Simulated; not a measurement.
# TiO: single-point calculation (part 1 of 2)

TiO (slab, 34 atoms in the cell), computed with DFT PBE, scalar-relativistic, plane waves, PAW, no spin polarisation.

The structure derives from an entry of the Crystallography Open Database. It belongs to a series of runs on one base structure; here: (1 1 1) slab cut from the bulk. Figures and captions count atoms from 1; the log counts them from 0 in places.

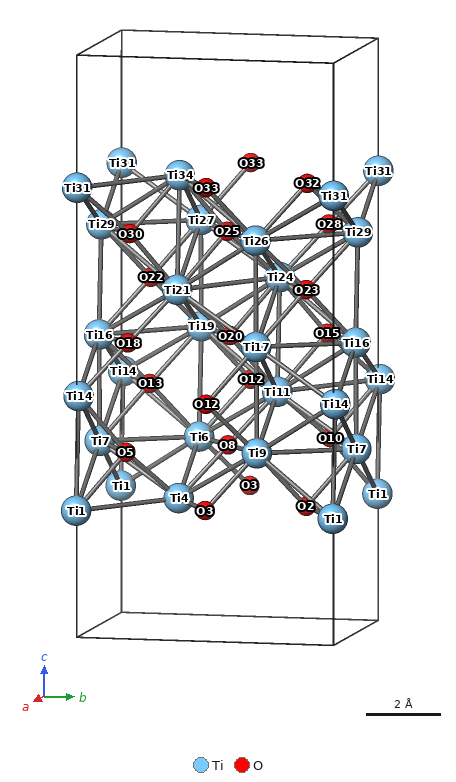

*The structure as given in the input (ball-and-stick view of the cell of the calculation, with the vacuum cut short, seen slightly off an axis; atoms are numbered from 1 in the order of the input). An atom can appear more than once, as a periodic image.*

Key numbers

- outcome: converged
- electrons treated: 306
- free energy: −52172.5673 eV
- work function, top face: 3.28 eV
- work function, bottom face: 3.28 eV
- Fermi energy: 4.188 eV
- gap on the k-point mesh: none (metallic)
- work function (upper face): 3.28 eV
- largest force (length of the vector): 2.262 eV/Å
- hardware: 4 threads of Arm Neoverse V2, 24 GiB of memory available, shared host
- wall time: 3.2 min (CPU time 13 min)
- peak memory: 4.2 GiB

Notes

The program warns: the exchange-correlation potential is rough where the density is thin.

Input
```yaml
crystal:
  lattice:
    - [5.1074903525, 0.0, 0.0]
    - [-0.1089569056, 7.1757370227, 0.0]
    - [0.0, 0.0, 24.023179908]
  atoms:
    - { symbol: Ti, position: [0.0191298357, 0.0003649312, 0.3121984695] }
    - { symbol: O, position: [0.6694797461, 0.8364506541, 0.3148641269] }
    - { symbol: O, position: [0.9815637325, 0.4966614877, 0.3158826346] }
    - { symbol: Ti, position: [0.631913643, 0.3327472106, 0.3185482921] }
    - { symbol: O, position: [0.8260608943, 0.1608799006, 0.3749993444] }
    - { symbol: Ti, position: [0.160345931, 0.3302446297, 0.3755422624] }
    - { symbol: Ti, position: [0.488282609, 0.9998341063, 0.3769155872] }
    - { symbol: O, position: [0.488282609, 0.4998341063, 0.3769155872] }
    - { symbol: Ti, position: [0.816219287, 0.669423583, 0.378288912] }
    - { symbol: O, position: [0.1505043237, 0.8387883121, 0.37883183] }
    - { symbol: Ti, position: [0.344651575, 0.6669210021, 0.4352828823] }
    - { symbol: O, position: [0.9950014855, 0.503006725, 0.4379485398] }
    - { symbol: O, position: [0.3070854718, 0.1632175586, 0.4389670474] }
    - { symbol: Ti, position: [0.9574353823, 0.9993032815, 0.4416327049] }
    - { symbol: O, position: [0.1515826336, 0.8274359714, 0.4980837572] }
    - { symbol: Ti, position: [0.4858676703, 0.9968007006, 0.4986266752] }
    - { symbol: Ti, position: [0.8138043483, 0.6663901772, 0.5] }
    - { symbol: O, position: [0.8138043483, 0.1663901772, 0.5] }
    - { symbol: Ti, position: [0.1417410263, 0.3359796539, 0.5013733248] }
    - { symbol: O, position: [0.476026063, 0.505344383, 0.5019162428] }
    - { symbol: Ti, position: [0.6701733143, 0.333477073, 0.5583672951] }
    - { symbol: O, position: [0.3205232248, 0.1695627959, 0.5610329526] }
    - { symbol: O, position: [0.6326072111, 0.8297736295, 0.5620514602] }
    - { symbol: Ti, position: [0.2829571216, 0.6658593523, 0.5647171177] }
    - { symbol: O, position: [0.4771043729, 0.4939920423, 0.62116817] }
    - { symbol: Ti, position: [0.8113894096, 0.6633567715, 0.621711088] }
    - { symbol: Ti, position: [0.1393260876, 0.3329462481, 0.6230844128] }
    - { symbol: O, position: [0.1393260876, 0.8329462481, 0.6230844128] }
    - { symbol: Ti, position: [0.4672627656, 0.0025357248, 0.6244577376] }
    - { symbol: O, position: [0.8015478024, 0.1719004539, 0.6250006556] }
    - { symbol: Ti, position: [0.9956950537, 3.31439e-05, 0.6814517079] }
    - { symbol: O, position: [0.6460449641, 0.8361188667, 0.6841173654] }
    - { symbol: O, position: [0.9581289505, 0.4963297004, 0.6851358731] }
    - { symbol: Ti, position: [0.6084788609, 0.3324154232, 0.6878015305] }
basis:
  ecutwfc: 420
kpoints:
  mp_grid: { grid: [7, 5, 1] }
hamiltonian:
  xc: pbe
scf:
  occupations: { method: gaussian, width: 0.1 }
output:
  forces: true
  stress: true
  eigenvalues: true
  write_density: true
  write_potential: true
  elf: true
  volumetric_format: npy
efield:
  axis: 3
  dipole_correction: true
  ramp_width: 0.04
```

Command:
```bash
dft run input.yaml --threads 4 --pin off --max-ram 10240MiB --backend cpu --events-out ev --progress --plain --runs-dir out
```

The program's output
```
Engine: dft, aarch64-unknown-linux-gnu
Pseudopotentials: kind: paw
Pseudopotential: Ti, paw, valence charge 12, recommended cutoff 420 eV (normal), Ti.paw
Pseudopotential: O, paw, valence charge 6, recommended cutoff 420 eV (normal), O.paw
Functional definition: PBE
  parameter kappa = 0.804
  parameter beta = 0.06672455060314922
  exchange = pbe_x(kappa = kappa, mu = beta*pi^2/3)
  correlation = pbe_c(beta = beta)
Crystal: 34 atoms, lattice volume = 880.450 Å³
Basis set: ecut = 420 eV, 17197 PW (Γ), exchange–correlation on 72×96×324 points (8 copies of the dense FFT grid, shifted against one another)
Bands: 187, of which v1, the nominal top of the filled ones, is band 153 counted from 1 (152 counted from 0)
Symmetry: 1 space group operations
k-points: 18 of 35 (time reversal used)
Non-local potential: Ti, projectors of the file, l = 0: 3, l = 1: 2, l = 2: 3, l = 3: 1
Non-local potential: O, projectors of the file, l = 0: 2, l = 1: 2, l = 2: 1
PAW form: soft (Blöchl's): semilocal exchange-correlation on the pseudo side does not see the compensation charge
PAW one-centre angular grid: Ti, 590 points (default); XC on 64 Gauss nodes
PAW one-centre angular grid: O, 110 points (default); XC on 64 Gauss nodes
Initial density: superposition of atomic densities (neutral atoms: chi_scale 0, normalization atom), corrected by the library's trained network
Initial wavefunctions: pseudopotential atomic-orbital guess
Functional: x = pbe(κ = 0.804, μ = 0.2195149727645171), c = pbe(β = 0.06672455060314922)
SCF iter   1: F=—  HF=-52172.818964 eV  |F-HF|=—  |Δ(HF+E_count)|=         —  Δρ=1.25e-2  dr2=6.42e0  ethr=1.77e-3  p=-0.000 e·Å  D=-3.54e-11 V/Å  ΔV_dip=0.00 eV  dr2_dipole=8.38e-8  V_vac-E_F(+/−)=3.44/3.44 eV  ⟨swp⟩=6.9  Hψ=13802  notcnv=0
efield: sawtooth ramp at fractional position 0.9800 (placed from the atoms, in the widest stretch of the axis that holds none; the zero of the levels goes with the place), width 0.0400; the density the first Hamiltonian is built on has a dipole p = -0.000 e·Å; the dipole correction subtracts the counter field D = -3.54e-11 V/Å, which shifts the + side's vacuum level by +0.00 eV against the − side's; the planar-averaged density in the ramp window peaks in size at 3.3e-5 e/Å³
preconditioner: auto → LDOS  [metal: Δε(μ)=0.002 eV  Ē_g=8.716 eV  σ=0.100 eV  W_gap=0.01  n_scr=178 (ndim 8)  ℏωp=16.3 eV  f_vac=0.524  D(μ)=32.41/eV (n_scr^D=238)  β→1.0]
SCF iter   2: F=—  HF=-52172.652453 eV  |F-HF|=—  |Δ(HF+E_count)|=   1.67e-1  Δρ=7.94e-3  dr2=1.26e0  ethr=1.77e-3  p=-0.000 e·Å  D=-8.97e-6 V/Å  ΔV_dip=0.00 eV  dr2_dipole=7.97e-6  V_vac-E_F(+/−)=3.35/3.35 eV  ⟨swp⟩=2.0  Hψ=4455  notcnv=0  defer=340
SCF iter   3: F=—  HF=-52172.565276 eV  |F-HF|=—  |Δ(HF+E_count)|=   8.72e-2  Δρ=1.84e-3  dr2=7.08e-2  ethr=4.11e-4  p=0.000 e·Å  D=2.40e-5 V/Å  ΔV_dip=-0.00 eV  dr2_dipole=1.37e-7  V_vac-E_F(+/−)=3.35/3.35 eV  ⟨swp⟩=2.1  Hψ=3945  notcnv=0  defer=340
SCF iter   4: F=—  HF=-52172.565227 eV  |F-HF|=—  |Δ(HF+E_count)|=   4.88e-5  Δρ=8.33e-4  dr2=1.33e-2  ethr=2.31e-5  p=0.000 e·Å  D=1.02e-5 V/Å  ΔV_dip=-0.00 eV  dr2_dipole=1.29e-6  V_vac-E_F(+/−)=3.32/3.32 eV  ⟨swp⟩=2.0  Hψ=4874  notcnv=0  defer=339
SCF iter   5: F=—  HF=-52172.566002 eV  |F-HF|=—  |Δ(HF+E_count)|=   7.75e-4  Δρ=6.52e-4  dr2=8.38e-3  ethr=4.35e-6  p=0.000 e·Å  D=1.24e-5 V/Å  ΔV_dip=-0.00 eV  dr2_dipole=2.34e-7  V_vac-E_F(+/−)=3.30/3.30 eV  ⟨swp⟩=2.3  Hψ=4363  notcnv=0  defer=339
SCF iter   6: F=—  HF=-52172.565904 eV  |F-HF|=—  |Δ(HF+E_count)|=   9.77e-5  Δρ=2.79e-4  dr2=1.84e-3  ethr=2.74e-6  p=0.000 e·Å  D=4.72e-6 V/Å  ΔV_dip=-0.00 eV  dr2_dipole=1.28e-7  V_vac-E_F(+/−)=3.28/3.28 eV  ⟨swp⟩=2.0  Hψ=3174  notcnv=0  defer=339
SCF iter   7: F=—  HF=-52172.565979 eV  |F-HF|=—  |Δ(HF+E_count)|=   7.54e-5  Δρ=1.25e-4  dr2=2.64e-4  ethr=6.00e-7  p=0.000 e·Å  D=2.98e-6 V/Å  ΔV_dip=-0.00 eV  dr2_dipole=3.04e-8  V_vac-E_F(+/−)=3.27/3.27 eV  ⟨swp⟩=2.0  Hψ=3322  notcnv=0  defer=339
SCF iter   8: F=—  HF=-52172.565996 eV  |F-HF|=—  |Δ(HF+E_count)|=   1.69e-5  Δρ=4.91e-5  dr2=4.35e-5  ethr=8.61e-8  p=0.000 e·Å  D=6.36e-7 V/Å  ΔV_dip=-0.00 eV  dr2_dipole=1.67e-8  V_vac-E_F(+/−)=3.27/3.27 eV  ⟨swp⟩=2.0  Hψ=3833  notcnv=0  defer=339
SCF iter   9: F=—  HF=-52172.567253 eV  |F-HF|=—  |Δ(HF+E_count)|=   1.26e-3  Δρ=3.22e-5  dr2=2.07e-5  ethr=1.42e-8  p=0.000 e·Å  D=4.55e-7 V/Å  ΔV_dip=-0.00 eV  dr2_dipole=9.21e-9  V_vac-E_F(+/−)=3.27/3.27 eV  ⟨swp⟩=2.0  Hψ=4367  notcnv=0  defer=339
SCF iter  10: F=—  HF=-52172.567253 eV  |F-HF|=—  |Δ(HF+E_count)|=   5.32e-7  Δρ=1.43e-5  dr2=4.08e-6  ethr=6.78e-9  p=-0.000 e·Å  D=-1.70e-7 V/Å  ΔV_dip=0.00 eV  dr2_dipole=2.17e-10  V_vac-E_F(+/−)=3.28/3.28 eV  ⟨swp⟩=2.0  Hψ=3323  notcnv=0  defer=339
SCF iter  11: F=—  HF=-52172.567254 eV  |F-HF|=—  |Δ(HF+E_count)|=   7.74e-7  Δρ=8.25e-6  dr2=1.52e-6  ethr=1.33e-9  p=-0.000 e·Å  D=-2.36e-10 V/Å  ΔV_dip=0.00 eV  dr2_dipole=1.18e-9  V_vac-E_F(+/−)=3.28/3.28 eV  ⟨swp⟩=2.0  Hψ=3721  notcnv=0  defer=339
SCF iter  12: F=—  HF=-52172.567254 eV  |F-HF|=—  |Δ(HF+E_count)|=   2.44e-8  Δρ=2.67e-6  dr2=1.15e-7  ethr=4.96e-10  p=-0.000 e·Å  D=-2.49e-8 V/Å  ΔV_dip=0.00 eV  dr2_dipole=2.25e-11  V_vac-E_F(+/−)=3.28/3.28 eV  ⟨swp⟩=2.0  Hψ=3345  notcnv=0  defer=339
SCF iter  13: F=-52172.567254 eV  HF=-52172.567254 eV  |F-HF|=3.65e-9  |Δ(HF+E_count)|=   2.11e-8  Δρ=9.71e-7  dr2=9.80e-9  ethr=3.27e-11  p=0.000 e·Å  D=1.71e-8 V/Å  ΔV_dip=-0.00 eV  dr2_dipole=3.96e-11  V_vac-E_F(+/−)=3.28/3.28 eV  ⟨swp⟩=24.9  Hψ=27739  notcnv=0
SCF 1 converged in 13 iterations: F = -52172.567254 eV  dr2 = 9.80e-9
  greatest PAW one-centre occupation: 0.999 electrons in one spin orbital (limit 2), on the Ti atom at site 5 (counted from 0), in its partial waves of l = 0
```

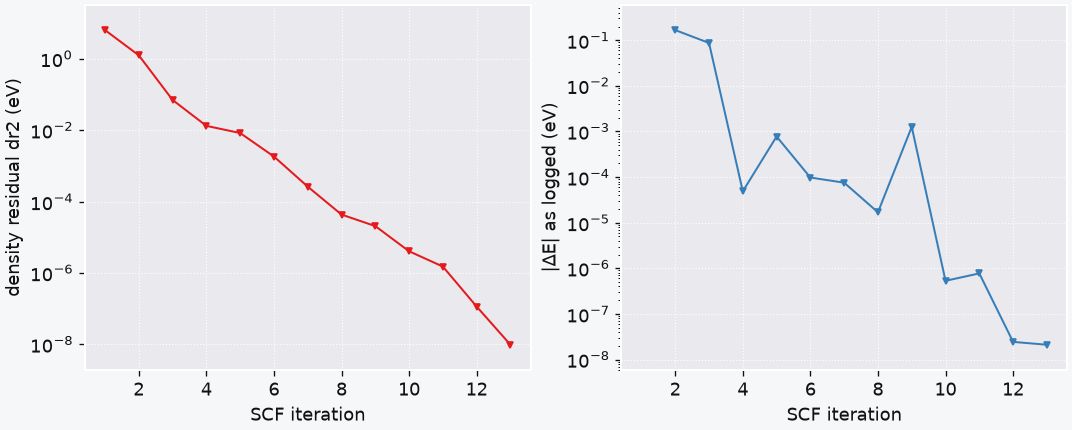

*Convergence of the self-consistent field: density residual dr2 and size of the energy change against the SCF iteration.*

The residual falls at every step.

```
WARN: The output density's exchange-correlation potential varies sharply where the density is thin. Do not read a vacuum level from v_tot or v_xc, or from such a field of the output density. On a cell that repeats whose density bears no net charge and no dipole along the vacuum's axis use v_es (v_loc + v_h of the components); under efield.dipole_correction with no amplitude use v_es + v_field, which holds any external_charges[].barrier, or the levels of the report's work_function block, which leave it out; under a non-zero efield.amplitude the vacuum is tilted and has no level; on a cell that repeats and bears such a dipole with no correction it is tilted too, and efield.dipole_correction with no amplitude gives each side of its ramp a level where efield: is served; in a cell that repeats whose density bears a net charge (total_charge, or a fill off its count) it is curved and has none; of a slab under crystal.periodic whose density bears no net charge use v_es, which has a level on each side, short of where the two are joined; of another it falls or rises all the way out and has none; of a slab beside external_charges read slab_vacuum_level instead, which it has where they leave it neutral. The grid or the basis barely resolves most such structure, and the values can differ between equally converged runs; as a rule a tighter scf.convergence.dr2_threshold does not remove it. Where the density itself ripples (under the LDA too) a higher basis.ecutwfc lessens it. The files hold the spikes' plane waves up to the density's cutoff. Files: v_tot_of_output_density and the like, and their columns of v_z.tsv (output.write_potential); v_xc_of_output_density and the like, and their columns of v_comp_z.tsv (output.write_potential_components). Measured: with its Gaussian average of σ = 0.25 Å subtracted twice, the exchange-correlation potential is over 0.1 eV at 1860 of the grid points where the equally averaged density (valence and model cores) is under 1e-3 e/Å³, and 0.730 eV at the most among them, at an averaged density of 4.4e-7 e/Å³. The input density's (outcome.potential() and, of a run that writes arrays, v_tot and v_xc) is over 0.1 eV, so measured, at 940 points of its own thin density, 0.771 eV at the most. See output.write_potential in the manual, Limitations
SCF converged after 13 iterations
Free energy (F): -52172.567254 eV
Harris-Foulkes:  -52172.567254 eV  (|F-HF|=3.65e-9)
Internal energy: -52172.394860 eV  (E = F + TS)
E sigma→0 (E₀):  -52172.481057 eV
Entropy (-TS):   -0.172394 eV (-5.070 meV/atom)
Fermi energy:    4.187674 eV
Dipole field:    D = -0.000004 V/Å  (p = -0.000020 e·Å, saw-weighted, corrected)
Work function:   Φ+ = 3.2760 eV   Φ− = 3.2760 eV
Levels:          The Fermi level and band energies are counted from a zero that moves with the ramp; work functions are not
--- Per-component energies (eV) ---
  E_band       = -5446.101167
  E_kinetic    = 7613.486093
  E_local      = -334105.841422  (includes V_loc(G=0)·N_el)
  E_nonlocal   = 946.713025
  E_hartree    = 163641.348764
  E_xc         = -2915.598783
  E_vxc        = -3680.350620  (∫ρ·V_xc dr)
  E_paw        = -20491.681987  (= ΣΔE_a)
  E_vpaw       = -3502.835515  (= ΣTr[D̂ρ^β])
  E_aug_tail   = 0.042903  (compensation charges beyond the density's cutoff)
  E_efield     = 0.000000  (sawtooth field / dipole correction)
  E_vefield    = 0.000000  (∫n·V_field dr)
  E_ewald      = 133139.136548
  E_smearing   = -0.172394  (= −TS)
  E_closure    = -0.000000  (closes the sum)
  Σ components = -52172.567254   (vs F -52172.567254, Δ=0.00e0)
--- Forces (eV/Å), atoms counted from 1 ---
  atom   1  Ti    -1.72019884    -0.82105080     1.21834049
  atom   2  O      1.14320273     0.78525131     1.41026114
  atom   3  O     -1.03651975    -1.03114631     1.64535726
  atom   4  Ti     1.95730142     0.60533665     0.82253234
  atom   5  O     -0.12178931     0.25091179    -0.37194439
  atom   6  Ti    -0.81796622     0.63560852    -0.96090069
  atom   7  Ti     0.34478096    -0.25867892    -1.17127531
  atom   8  O      0.21056415    -0.19887072    -0.33701705
  atom   9  Ti     0.04208242    -0.03839746    -2.08760631
  atom  10  O     -0.02950921     0.11127281    -0.17394608
  atom  11  Ti    -0.19760820     0.00763444    -0.09125876
  atom  12  O      0.00567283    -0.00779955     0.14061427
  atom  13  O      0.04733692    -0.01850354     0.16022873
  atom  14  Ti     0.12797168     0.09803860    -0.59203966
  atom  15  O      0.12609755    -0.00639988     0.07815180
  atom  16  Ti    -0.04768738     0.08182197     0.12378401
  atom  17  Ti     0.00000103    -0.00000079     0.00000196
  atom  18  O     -0.00000030    -0.00000009     0.00000076
  atom  19  Ti     0.04768779    -0.08182099    -0.12378122
  atom  20  O     -0.12609793     0.00639913    -0.07815104
  atom  21  Ti    -0.12797119    -0.09803775     0.59204209
  atom  22  O     -0.04733678     0.01850381    -0.16022757
  atom  23  O     -0.00567241     0.00779953    -0.14061363
  atom  24  Ti     0.19760725    -0.00763630     0.09126012
  atom  25  O      0.02950895    -0.11127260     0.17394677
  atom  26  Ti    -0.04208175     0.03839448     2.08760454
  atom  27  Ti    -0.34478035     0.25868018     1.17127323
  atom  28  O     -0.21056468     0.19887106     0.33701672
  atom  29  Ti     0.81796657    -0.63560385     0.96090136
  atom  30  O      0.12178936    -0.25091241     0.37194303
  atom  31  Ti    -1.95730086    -0.60533585    -0.82253455
  atom  32  O      1.03652013     1.03114572    -1.64535771
  atom  33  O     -1.14320166    -0.78525023    -1.41026192
  atom  34  Ti     1.72019549     0.82104856    -1.21834367
  max |Σ_I F_I| component: 1.04e-6 eV/Å
--- Stress (GPa, compression-positive) ---
       -3.246265      -0.273498      -0.033889
       -0.273498      -2.095319       0.185068
       -0.033889       0.185069      -2.567058
  P = ⅓ Tr σ = -2.6362 GPa (-26.362 kbar)
--- Band table (eV; the first three rows and the last of 18) ---
```
